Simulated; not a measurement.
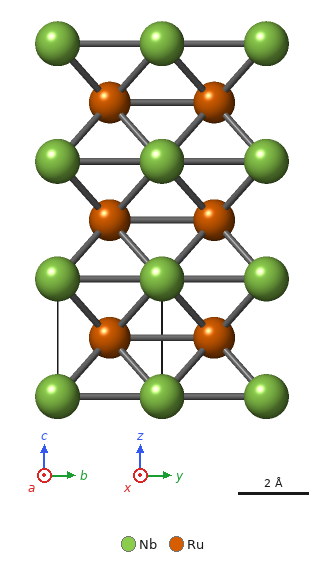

Solid NbRu (P4/mmm): the ratio of the cell's length along z to its lengths across, counted as 1 for the reference, is changed at fixed volume (a c/a path), with the atoms kept at their fractional coordinates. x, y and z are the Cartesian axes of the input. The picture shows the reference cell. The picture is a ball-and-stick view of the cell of the calculation, repeated 3 × 2 × 3 with one cell outlined, seen along the a axis.

These are results of DFT r2SCAN, scalar-relativistic, plane waves, PAW, not measurements. (plane-wave cutoff 500 eV; k-point mesh 18 × 18 × 16; occupations gaussian; smearing width 0.15 eV; no spin polarisation). Energies (free energies at the smearing named) are counted from the cell as listed in its source, which wasn't relaxed.

```xyz
2
Lattice="3.0000 0.0000 0.0000 0.0000 3.0000 0.0000 0.0000 0.0000 3.3800" Properties=species:S:1:pos:R:3 pbc="T T T"
Nb    0.0000    0.0000    0.0000
Ru    1.5000    1.5000    1.6900
```

What energies does the calculation give (the relative ratio: 0.80, 0.85, 0.92, 0.96, 1.00, 1.05, 1.10, 1.20, 1.30)?

```csv
axial ratio over its reference value,ΔE (meV/atom)
0.80,27.8
0.85,17.9
0.92,15.7
0.96,1.8
1.00,0.0
1.05,16.9
1.10,51.9
1.20,125.1
1.30,193.3
```

Of the computed points the lowest is at the relative ratio 1.00, 0.0 meV/atom. At the ends of the scan the energy is 27.8 meV/atom (0.80) and 193.3 meV/atom (1.30). The unrelaxed reference is under a pressure of 9.8 GPa. The distortion keeps the space group P4/mmm. At the relative ratio 1.30 the cell of the drawing goes a 3.000 → 2.749 Å, b 3.000 → 2.749 Å, c 3.380 → 4.026 Å.

Cost: 9 of the runs behind this (r2SCAN single point; inputs of 2 atoms) took 52 to 73 s of wall time each (median 59 s), on one thread of Arm Neoverse N1. Launch command: `dft run input.yaml --threads 1 --pin off --max-ram 2560MiB --backend cpu --events-out ev --progress --plain --runs-dir out`. The hosts were shared, and the program was a development build.
